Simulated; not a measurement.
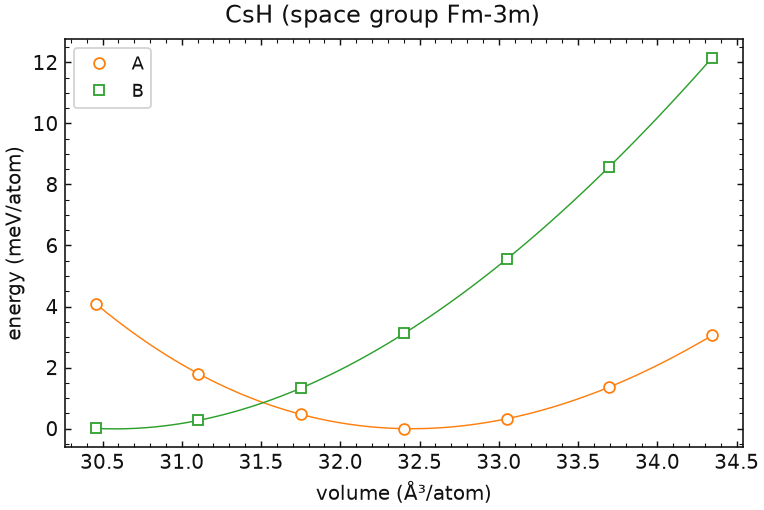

The plot gives the computed energy against volume, with one curve for each functional, for CsH (space group Fm-3m). The labels are replaced by letters. In alphabetical order the cases are: PBEsol; r2SCAN.

Method: plane-wave DFT, no spin polarisation; energies at scaled volumes of the given cell, shape and fractions fixed, counted from the fit's minimum, third-order Birch-Murnaghan fit. All runs: no spin polarisation.

- k mesh: 7×7×7
- occupations: Fermi–Dirac
- smearing width: 0.05 eV
- potentials: built-in PAW

### Which letter stands for which functional?

A: r2SCAN; B: PBEsol.

Timing: 16 timed runs behind this (inputs of 2 atoms) took 0.73 to 15 s of wall time each (median 2 s), on 1 to 2 threads of Arm Neoverse V1 or Intel Xeon at 2.3 GHz. The hosts were shared with other jobs. The program was a development build.
